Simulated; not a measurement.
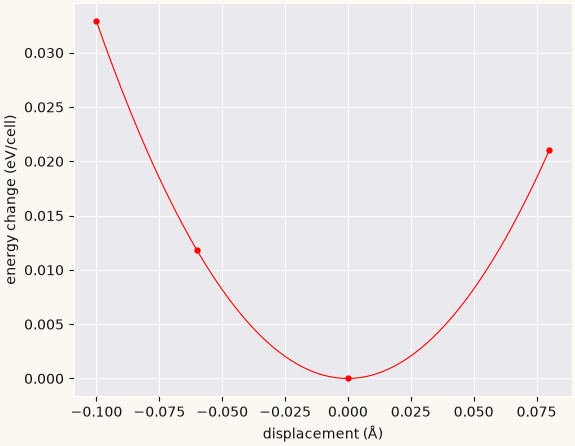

The picture above shows the energy change against displacement for AlNi₂, space group P-3m1 (No. 164).

The given structure:
```yaml
crystal:
  lattice:
    - [3.97490, 0.00000, 0.00000]
    - [-1.98745, 3.44236, 0.00000]
    - [0.00000, 0.00000, 4.90604]
  atoms:
    - { symbol: Al, position: [0.33333, 0.66667, 0.19258] }
    - { symbol: Al, position: [0.66667, 0.33333, 0.80742] }
    - { symbol: Ni, position: [0.33333, 0.66667, 0.68754] }
    - { symbol: Ni, position: [0.66667, 0.33333, 0.31246] }
    - { symbol: Ni, position: [0.00000, 0.00000, 0.50000] }
    - { symbol: Ni, position: [0.00000, 0.00000, 0.00000] }
```

Computed with an electronic-structure code: one atom of a crystal moved along a line, all else fixed, by plane-wave density functional theory with PAW datasets, free energies less that of the undisturbed cell; scalar-relativistic. Level: PBEsol, no spin polarisation.

```csv
setting,value
wave cutoff,420 eV
k mesh,12×12×10
occupations,Gaussian
smearing width,0.15 eV
k shift,"(0, 0, 0) (mesh steps)"
start,relaxed
moved atom,6
direction,"(1, 0, 0) (Cartesian unit vector)"
```

> Is the starting structure at a minimum along this coordinate?

Yes: the energy rises on both sides of the starting structure, which is therefore a minimum along this path.

Limits of the calculation: no spin polarisation, a magnetic state may lie lower.

Timing: 4 of the runs behind this (PBEsol single point; inputs of 6 atoms) took 23 to 98 s of wall time each, on one thread of Arm Neoverse V2. Launch command: `dft run input.yaml --threads 1 --pin off --max-ram 2560MiB --backend cpu --events-out ev --progress --plain --runs-dir out`. The hosts were shared with other jobs. The program was a development build.
